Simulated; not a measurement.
A periodic structure is given below.

```cif
data_structure
_symmetry_space_group_name_H-M 'P 1'
_symmetry_Int_Tables_number 1
_cell_length_a 3.5750
_cell_length_b 3.5750
_cell_length_c 9.2885
_cell_angle_alpha 90.000
_cell_angle_beta 90.000
_cell_angle_gamma 120.000
_cell_volume 102.81
loop_
_atom_site_label
_atom_site_type_symbol
_atom_site_fract_x
_atom_site_fract_y
_atom_site_fract_z
_atom_site_occupancy
Hf1 Hf 0.66667 0.33333 0.31416 1
O1 O 0.66667 0.33333 0.08050 1
O2 O 0.00000 0.00000 0.27201 1
Hf2 Hf 0.33333 0.66667 0.64749 1
O3 O 0.33333 0.66667 0.41383 1
O4 O 0.66667 0.33333 0.60534 1
Hf3 Hf 0.00000 0.00000 0.98083 1
O5 O 0.00000 0.00000 0.74717 1
O6 O 0.33333 0.66667 0.93867 1
```

### Before looking at a picture, describe the arrangement of atoms.

Its composition is HfO2. The lattice is rhombohedral (trigonal R) and the space group R3m (No. 160). There are 9 atoms in the cell: 3 Hf, 6 O. Coordination numbers (contacts within bonding distance): Hf 7 and O 3 to 4 (mean 3.5). Some metal-metal contacts may not be counted.

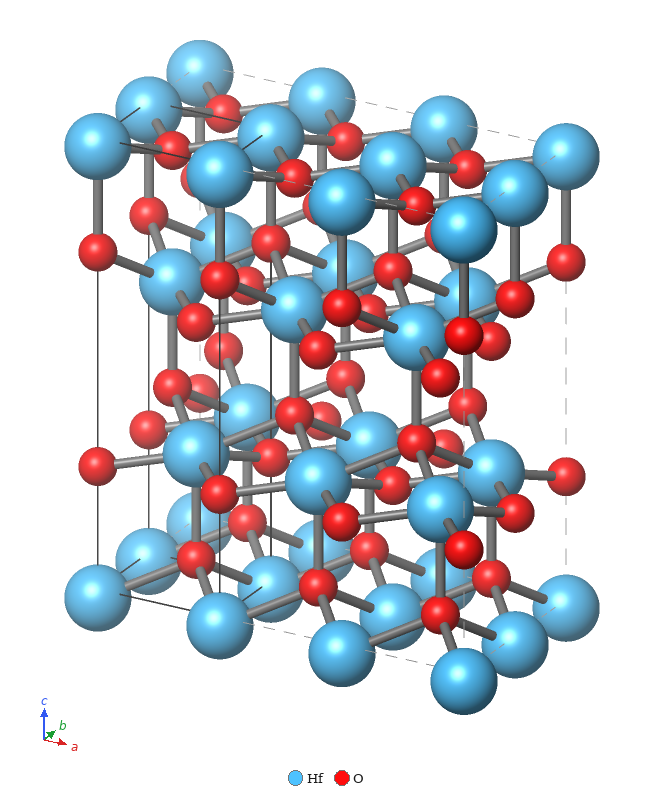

This ball-and-stick model is shown slightly off an axis. The picture spans 3×2×1 cells, one conventional unit cell being drawn with solid lines. Colours: hafnium blue, oxygen red.

Its origin is a structure as deposited in the Crystallography Open Database. The cell was then strained or its atoms displaced on purpose. It was run through an electronic-structure code as a DFT input.

At this level of theory the cell isn't at rest (stretched, at -7 GPa and force components up to 0.8 eV/Å), so its distances can differ from those at equilibrium, the more so the softer the solid.

Run time: the PBEsol single point behind this (3 atoms in its input) took 12 s (wall time) on one thread (processor not recorded). Launch command: `dft run input.yaml --threads 1 --pin off --max-ram 1331MiB --backend cpu --events-out ev --progress --plain --runs-dir out`. The program was a development build.
